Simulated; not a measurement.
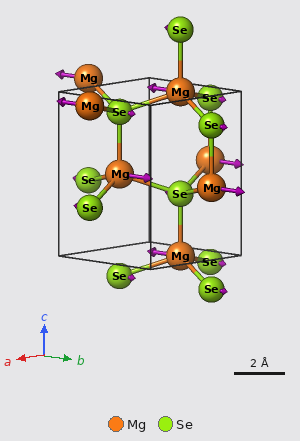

One vibrational mode of solid MgSe at the zone centre. The purple arrows are the displacements of the atoms (eigenvector over the root of the mass), of arbitrary overall length and sign. The picture is a ball-and-stick view of the cell of the calculation, seen from a free direction.

These are results of an electronic-structure code, DFT PBE, scalar-relativistic, plane waves, PAW, not measurements. (plane-wave cutoff 420 eV; k-point mesh 6 × 6 × 4; occupations fixed; no spin polarisation)

Frequencies are those without the non-analytic (LO–TO) term.

> Describe the mode and give its frequency.

This is the E₂ mode (doubly degenerate; one member of the set is drawn) at 258 cm⁻¹, optical level 4 of 6, counted from below, Raman-active by symmetry. All motion is along b; atoms of one kind move against one another, with no net shift of any sublattice; it stretches short Mg–Se bonds (2.59 Å); the kinetic energy is shared as Mg 77 %, Se 23 %.

Timing: the PBE phonon run behind this needed 3.3 min of wall time on one thread of AMD EPYC 9B14 (Zen 4), with a peak memory of 1.1 GiB. The host was shared with other jobs. The program was a development build.
